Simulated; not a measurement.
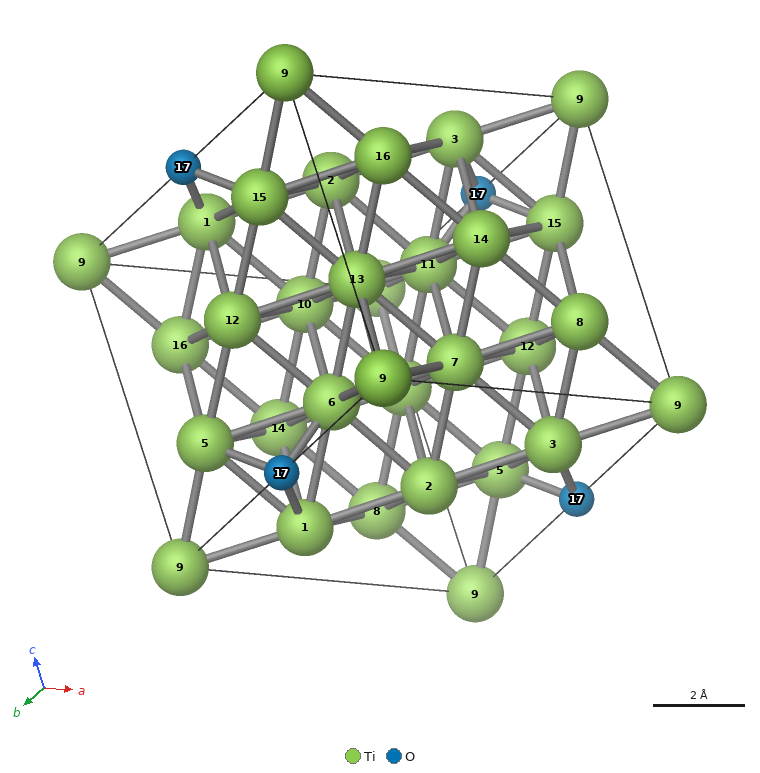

Fig. 1: The input geometry (ball-and-stick view of the cell of the calculation, seen at an oblique angle; atoms are numbered from 1 in the order of the input).

**Run report: Ti16O, nudged elastic band (part 1 of 3)**

- system: Ti16O (defect cell, 17 atoms in the cell)
- method: DFT PBE, scalar-relativistic, plane waves, PAW, no spin polarisation

The structure derives from an entry of the Crystallography Open Database. It belongs to a series of runs on one base structure; here: climbing-image band for the jump of O by 2.91 A. Figures and captions count atoms from 1; the log counts them from 0 in places.

## Input file
```yaml
crystal:
  lattice:
    - [4.112035046, 4.112035046, -4.112035046]
    - [-4.112035046, -4.112035046, -4.112035046]
    - [-4.112035046, 4.112035046, 4.112035046]
  atoms:
    - { symbol: Ti, position: [0.253607572, 0.7537489142, -3.51493e-05] }
    - { symbol: Ti, position: [0.4999669919, 0.4998884313, 1.30147e-05] }
    - { symbol: Ti, position: [0.7460945395, 0.2463288996, -6.26696e-05] }
    - { symbol: Ti, position: [0.7500829052, 0.7500432831, 0.4999888814] }
    - { symbol: Ti, position: [4.04188e-05, 0.7539126456, 0.2536620569] }
    - { symbol: Ti, position: [0.2539964314, 0.5002891057, 0.2538708703] }
    - { symbol: Ti, position: [0.5000260358, 0.2500192374, 0.2500359003] }
    - { symbol: Ti, position: [0.7499087993, -3.91661e-05, 0.2499184129] }
    - { symbol: Ti, position: [-2.10043e-05, -1.80289e-05, 3.08225e-05] }
    - { symbol: Ti, position: [0.4999917499, 0.7500178813, 0.7500439415] }
    - { symbol: Ti, position: [0.7463956556, 0.5001875957, 0.7463227127] }
    - { symbol: Ti, position: [-7.8396e-06, 0.4998524549, 0.4999788574] }
    - { symbol: Ti, position: [0.2501124106, 0.2500648256, 0.5000111186] }
    - { symbol: Ti, position: [0.5000078396, -0.000113319, 0.5000258681] }
    - { symbol: Ti, position: [6.11015e-05, 0.2463810764, 0.7460519486] }
    - { symbol: Ti, position: [0.2499736506, -1.78813e-05, 0.7499448788] }
    - { symbol: O, position: [-2.38131e-05, 0.4999518294, 6.322e-06] }
basis:
  ecutwfc: 420
  xc_grid: 2
kpoints:
  mp_grid: { grid: [4, 4, 4], shift: [0.5, 0.5, 0.5] }
hamiltonian:
  xc: pbe
scf:
  occupations: { method: gaussian, width: 0.1 }
output:
  forces: true
neb:
  images: 5
  f_tol: 0.05
  max_iterations: 70
  order_check: false
  final_atoms:
    - { symbol: Ti, position: [0.2499736506, 0.7499821187, -5.51212e-05] }
    - { symbol: Ti, position: [0.4999917499, 0.5000178813, 4.39415e-05] }
    - { symbol: Ti, position: [0.7463956556, 0.2501875957, -0.0036772873] }
    - { symbol: Ti, position: [0.7499087993, 0.7499608339, 0.4999184129] }
    - { symbol: Ti, position: [-2.10043e-05, 0.7499819711, 0.2500308225] }
    - { symbol: Ti, position: [0.253607572, 0.5037489142, 0.2499648507] }
    - { symbol: Ti, position: [0.4999669919, 0.2498884313, 0.2500130147] }
    - { symbol: Ti, position: [0.7460945395, -0.0036711004, 0.2499373304] }
    - { symbol: Ti, position: [6.11015e-05, -0.0036189236, -0.0039480514] }
    - { symbol: Ti, position: [0.5000078396, 0.749886681, 0.7500258681] }
    - { symbol: Ti, position: [0.7500829052, 0.5000432831, 0.7499888814] }
    - { symbol: Ti, position: [4.04188e-05, 0.5039126456, 0.5036620569] }
    - { symbol: Ti, position: [0.2539964314, 0.2502891057, 0.5038708703] }
    - { symbol: Ti, position: [0.5000260358, 1.92374e-05, 0.5000359003] }
    - { symbol: Ti, position: [-7.8396e-06, 0.2498524549, 0.7499788574] }
    - { symbol: Ti, position: [0.2501124106, 6.48256e-05, 0.7500111186] }
    - { symbol: O, position: [-2.38131e-05, 0.2499518294, 0.250006322] }
```

Hardware: 4 threads of Arm Neoverse V1, 24 GiB of memory available, shared host.

Launch command:
```bash
dft run input.yaml --threads 4 --pin off --max-ram 8192MiB --backend cpu --events-out ev --progress --plain --runs-dir out
```

## Output
```
Warning: neb: disabling space-group detection — the band's intermediate images generally break the endpoint symmetry, so no spatial operation reduces the k-mesh or symmetrises the density, except that a semilocal band can use its path's symmetry ahead of convergence; time reversal is kept, so that k and −k are solved as one point where they differ and the mesh holds both, and exact exchange and, on two spinor components, a DFT+U term hold to it where the run has them: on two components no moment then forms, and a state that bears one, which a typed moment (crystal.atoms[].spin; refused beside efield: under a hybrid functional) reaches, can lie lower, under hf by electronvolts; crystal.symmetry.detect: false (a key that needs symmetry detection or time reversal refuses this as the deck is read) with time_reversal: false beside it drops time reversal too
Engine: dft, aarch64-unknown-linux-gnu
Pseudopotentials: kind: paw
Pseudopotential: Ti, paw, valence charge 12, recommended cutoff 420 eV (normal), Ti.paw
Pseudopotential: O, paw, valence charge 6, recommended cutoff 420 eV (normal), O.paw
Functional definition: PBE
  parameter kappa = 0.804
  parameter beta = 0.06672455060314922
  exchange = pbe_x(kappa = kappa, mu = beta*pi^2/3)
  correlation = pbe_c(beta = beta)
parallel-image band execution: 4 concurrent image workers
NEB image 0
Crystal: 17 atoms, lattice volume = 278.119 Å³
Basis set: ecut = 420 eV, 5425 PW (Γ), exchange–correlation on 96×96×96 points (8 copies of the dense FFT grid, shifted against one another)
Bands: 119, of which v1, the nominal top of the filled ones, is band 99 counted from 1 (98 counted from 0)
Symmetry: 1 space group operations
k-points: 32 of 64 (time reversal used)
Non-local potential: Ti, projectors of the file, l = 0: 3, l = 1: 2, l = 2: 3, l = 3: 1
Non-local potential: O, projectors of the file, l = 0: 2, l = 1: 2, l = 2: 1
PAW form: soft (Blöchl's): semilocal exchange-correlation on the pseudo side does not see the compensation charge
PAW one-centre angular grid: Ti, 590 points (default); XC on 64 Gauss nodes
PAW one-centre angular grid: O, 110 points (default); XC on 64 Gauss nodes
Initial density: superposition of atomic densities (neutral atoms: chi_scale 0, normalization atom), corrected by the library's trained network
Initial wavefunctions: pseudopotential atomic-orbital guess
Functional: x = pbe(κ = 0.804, μ = 0.2195149727645171), c = pbe(β = 0.06672455060314922)
SCF iter   1: F=—  HF=-40564.376830 eV  |F-HF|=—  |Δ(HF+E_count)|=         —  Δρ=8.62e-3  dr2=4.01e-1  ethr=1.77e-3  ⟨swp⟩=6.8  Hψ=15213  notcnv=0
preconditioner: auto → Resta (q_TF=auto, 2.578 Å⁻¹)  ε∞=44.1  [insulator: Δε(μ)=0.116 eV  Ē_g=2.795 eV  σ=0.100 eV  W_gap=0.58  n_scr=78 (ndim 8)  ℏωp=18.4 eV  f_vac=0.000  D(μ)=16.60/eV (n_scr^D=176)  ε∞_Penn≈44.1]
SCF iter   2: F=—  HF=-40564.354666 eV  |F-HF|=—  |Δ(HF+E_count)|=   2.22e-2  Δρ=3.02e-3  dr2=4.72e-2  ethr=2.02e-4  ⟨swp⟩=1.1  Hψ=4451  notcnv=0
SCF iter   3: F=—  HF=-40564.353644 eV  |F-HF|=—  |Δ(HF+E_count)|=   1.02e-3  Δρ=6.44e-4  dr2=6.92e-4  ethr=2.39e-5  ⟨swp⟩=2.0  Hψ=4336  notcnv=0
SCF iter   4: F=—  HF=-40564.353821 eV  |F-HF|=—  |Δ(HF+E_count)|=   1.77e-4  Δρ=1.81e-4  dr2=9.33e-5  ethr=3.50e-7  ⟨swp⟩=2.0  Hψ=4737  notcnv=0
SCF iter   5: F=—  HF=-40564.353671 eV  |F-HF|=—  |Δ(HF+E_count)|=   1.50e-4  Δρ=5.39e-5  dr2=7.16e-6  ethr=4.71e-8  ⟨swp⟩=2.0  Hψ=4704  notcnv=0
SCF iter   6: F=—  HF=-40564.353671 eV  |F-HF|=—  |Δ(HF+E_count)|=   4.63e-7  Δρ=2.20e-5  dr2=1.47e-6  ethr=3.62e-9  ⟨swp⟩=2.0  Hψ=4618  notcnv=0
SCF iter   7: F=—  HF=-40564.353670 eV  |F-HF|=—  |Δ(HF+E_count)|=   1.62e-7  Δρ=8.52e-6  dr2=1.14e-7  ethr=7.43e-10  ⟨swp⟩=2.0  Hψ=4565  notcnv=0
SCF iter   8: F=-40564.353670 eV  HF=-40564.353670 eV  |F-HF|=8.70e-9  |Δ(HF+E_count)|=   9.49e-9  Δρ=1.92e-6  dr2=1.46e-8  ethr=5.05e-11  ⟨swp⟩=4.0  Hψ=10151  notcnv=0
SCF 1 converged in 8 iterations: F = -40564.353670 eV  dr2 = 1.46e-8
  greatest PAW one-centre occupation: 0.999 electrons in one spin orbital (limit 2), on the Ti atom at site 7 (counted from 0), in its partial waves of l = 0
NSCF: frozen V_eff on 32 k-points
NEB image 6
SCF iter   1: F=—  HF=-40564.376812 eV  |F-HF|=—  |Δ(HF+E_count)|=         —  Δρ=8.62e-3  dr2=4.01e-1  ethr=1.77e-3  ⟨swp⟩=6.8  Hψ=15176  notcnv=0
SCF iter   2: F=—  HF=-40564.354658 eV  |F-HF|=—  |Δ(HF+E_count)|=   2.22e-2  Δρ=3.02e-3  dr2=4.72e-2  ethr=2.03e-4  ⟨swp⟩=1.1  Hψ=4451  notcnv=0
SCF iter   3: F=—  HF=-40564.353649 eV  |F-HF|=—  |Δ(HF+E_count)|=   1.01e-3  Δρ=6.43e-4  dr2=6.92e-4  ethr=2.38e-5  ⟨swp⟩=2.0  Hψ=4336  notcnv=0
SCF iter   4: F=—  HF=-40564.353833 eV  |F-HF|=—  |Δ(HF+E_count)|=   1.84e-4  Δρ=1.77e-4  dr2=8.95e-5  ethr=3.50e-7  ⟨swp⟩=2.0  Hψ=4738  notcnv=0
SCF iter   5: F=—  HF=-40564.353671 eV  |F-HF|=—  |Δ(HF+E_count)|=   1.62e-4  Δρ=5.53e-5  dr2=7.39e-6  ethr=4.52e-8  ⟨swp⟩=2.0  Hψ=4704  notcnv=0
SCF iter   6: F=—  HF=-40564.353670 eV  |F-HF|=—  |Δ(HF+E_count)|=   5.53e-7  Δρ=2.18e-5  dr2=1.45e-6  ethr=3.73e-9  ⟨swp⟩=2.0  Hψ=4596  notcnv=0
SCF iter   7: F=—  HF=-40564.353670 eV  |F-HF|=—  |Δ(HF+E_count)|=   1.54e-7  Δρ=8.20e-6  dr2=1.05e-7  ethr=7.31e-10  ⟨swp⟩=2.0  Hψ=4613  notcnv=0
SCF iter   8: F=-40564.353670 eV  HF=-40564.353670 eV  |F-HF|=8.72e-9  |Δ(HF+E_count)|=   7.26e-9  Δρ=1.88e-6  dr2=1.44e-8  ethr=5.05e-11  ⟨swp⟩=4.0  Hψ=10122  notcnv=0
SCF 2 converged in 8 iterations: F = -40564.353670 eV  dr2 = 1.44e-8
[... from here on the iterations of each SCF are left out, up to the last one ...]
NSCF: frozen V_eff on 32 k-points
NEB end point (image 0): max|allowed force component| = 1.348e-2 eV/Å (the criterion of neb.relax_end_points is 1.000e-2)
NEB end point (image 6): max|allowed force component| = 1.348e-2 eV/Å (the criterion of neb.relax_end_points is 1.000e-2)
NEB image 1
preconditioner: auto → Kerker (q_TF=auto, 2.578 Å⁻¹)  [metal: Δε(μ)=0.041 eV  Ē_g=2.824 eV  σ=0.100 eV  W_gap=0.23  n_scr=78 (ndim 8)  ℏωp=18.4 eV  f_vac=0.000  D(μ)=19.78/eV (n_scr^D=224)]
SCF 3 converged in 8 iterations: F = -40562.918500 eV  dr2 = 1.53e-8
NEB image 2
preconditioner: auto → Kerker (q_TF=auto, 2.578 Å⁻¹)  [metal: Δε(μ)=0.006 eV  Ē_g=2.887 eV  σ=0.100 eV  W_gap=0.03  n_scr=78 (ndim 8)  ℏωp=18.4 eV  f_vac=0.000  D(μ)=22.28/eV (n_scr^D=248)]
SCF 4 converged in 8 iterations: F = -40559.011974 eV  dr2 = 1.69e-8
NEB image 3
preconditioner: auto → Kerker (q_TF=auto, 2.578 Å⁻¹)  [metal: Δε(μ)=0.002 eV  Ē_g=2.910 eV  σ=0.100 eV  W_gap=0.01  n_scr=78 (ndim 8)  ℏωp=18.4 eV  f_vac=0.000  D(μ)=24.64/eV (n_scr^D=320)]
SCF 5 converged in 8 iterations: F = -40555.967780 eV  dr2 = 3.63e-8
NEB image 4
preconditioner: auto → Kerker (q_TF=auto, 2.578 Å⁻¹)  [metal: Δε(μ)=0.006 eV  Ē_g=2.888 eV  σ=0.100 eV  W_gap=0.03  n_scr=78 (ndim 8)  ℏωp=18.4 eV  f_vac=0.000  D(μ)=22.32/eV (n_scr^D=248)]
SCF 6 converged in 8 iterations: F = -40559.010986 eV  dr2 = 1.64e-8
NEB image 5
preconditioner: auto → Kerker (q_TF=auto, 2.578 Å⁻¹)  [metal: Δε(μ)=0.042 eV  Ē_g=2.824 eV  σ=0.100 eV  W_gap=0.23  n_scr=78 (ndim 8)  ℏωp=18.4 eV  f_vac=0.000  D(μ)=19.78/eV (n_scr^D=224)]
SCF 7 converged in 8 iterations: F = -40562.915429 eV  dr2 = 1.80e-8
NEB iter   1: max|band force component| = 1.464e1 eV/Å  barrier→ = 8.3859 eV  barrier← = 8.3859 eV  Δτ_max = 0.2000 Å  (56 SCF iters)
NEB image 1
Initial density: handed on by an earlier stage of this run
Initial wavefunctions: those handed on with the density
preconditioner: auto → Kerker (q_TF=auto, 2.578 Å⁻¹)  [metal: Δε(μ)=0.011 eV  Ē_g=2.789 eV  σ=0.100 eV  W_gap=0.06  n_scr=78 (ndim 8)  ℏωp=18.4 eV  f_vac=0.000  D(μ)=20.71/eV (n_scr^D=224)]
SCF 8 converged in 9 iterations: F = -40563.462366 eV  dr2 = 1.26e-8
NEB image 2
preconditioner: auto → Kerker (q_TF=auto, 2.578 Å⁻¹)  [metal: Δε(μ)=0.023 eV  Ē_g=2.777 eV  σ=0.100 eV  W_gap=0.13  n_scr=78 (ndim 8)  ℏωp=18.4 eV  f_vac=0.000  D(μ)=20.35/eV (n_scr^D=224)]
SCF 9 converged in 10 iterations: F = -40561.679797 eV  dr2 = 1.18e-8
NEB image 3
preconditioner: auto → Kerker (q_TF=auto, 2.578 Å⁻¹)  [metal: Δε(μ)=0.007 eV  Ē_g=2.761 eV  σ=0.100 eV  W_gap=0.04  n_scr=78 (ndim 8)  ℏωp=18.4 eV  f_vac=0.000  D(μ)=20.36/eV (n_scr^D=224)]
SCF 10 converged in 10 iterations: F = -40560.446222 eV  dr2 = 2.35e-8
NEB image 4
SCF 11 converged in 10 iterations: F = -40561.685509 eV  dr2 = 1.16e-8
NEB image 5
preconditioner: auto → Kerker (q_TF=auto, 2.578 Å⁻¹)  [metal: Δε(μ)=0.014 eV  Ē_g=2.789 eV  σ=0.100 eV  W_gap=0.08  n_scr=78 (ndim 8)  ℏωp=18.4 eV  f_vac=0.000  D(μ)=20.69/eV (n_scr^D=224)]
SCF 12 converged in 9 iterations: F = -40563.465313 eV  dr2 = 1.28e-8
NEB iter   2: max|band force component| = 5.629e0 eV/Å  barrier→ = 3.9074 eV  barrier← = 3.9074 eV  Δτ_max = 0.0986 Å  (48 SCF iters)
[... from here on the SCF iterations and repeated set-up lines of each step are left out, up to the last step ...]
NEB image 1
SCF 13 converged in 8 iterations: F = -40563.672184 eV  dr2 = 1.45e-8
NEB image 2
SCF 14 converged in 8 iterations: F = -40562.445412 eV  dr2 = 2.32e-8
NEB image 3
SCF 15 converged in 8 iterations: F = -40561.746462 eV  dr2 = 3.89e-8
NEB image 4
SCF 16 converged in 8 iterations: F = -40562.451897 eV  dr2 = 2.28e-8
NEB image 5
SCF 17 converged in 8 iterations: F = -40563.678495 eV  dr2 = 1.48e-8
NEB iter   3: max|band force component| = 2.638e0 eV/Å  barrier→ = 2.6072 eV  barrier← = 2.6072 eV  Δτ_max = 0.1223 Å  (40 SCF iters)
NEB image 1
SCF 18 converged in 7 iterations: F = -40563.706801 eV  dr2 = 5.80e-8
NEB image 2
SCF 19 converged in 8 iterations: F = -40562.744503 eV  dr2 = 1.83e-8
NEB image 3
SCF 20 converged in 8 iterations: F = -40562.403119 eV  dr2 = 7.43e-8
NEB image 4
SCF 21 converged in 8 iterations: F = -40562.749596 eV  dr2 = 1.82e-8
NEB image 5
SCF 22 converged in 7 iterations: F = -40563.713668 eV  dr2 = 5.78e-8
NEB iter   4: max|band force component| = 8.700e-1 eV/Å  barrier→ = 1.9506 eV  barrier← = 1.9506 eV  Δτ_max = 0.1959 Å  (38 SCF iters)
NEB image 1
SCF 23 converged in 7 iterations: F = -40563.628641 eV  dr2 = 4.37e-8
NEB image 2
SCF 24 converged in 8 iterations: F = -40562.787884 eV  dr2 = 2.03e-8
NEB image 3
SCF 25 converged in 9 iterations: F = -40563.016979 eV  dr2 = 1.93e-8
NEB image 4
SCF 26 converged in 8 iterations: F = -40562.789274 eV  dr2 = 1.97e-8
NEB image 5
SCF 27 converged in 7 iterations: F = -40563.635673 eV  dr2 = 4.37e-8
```
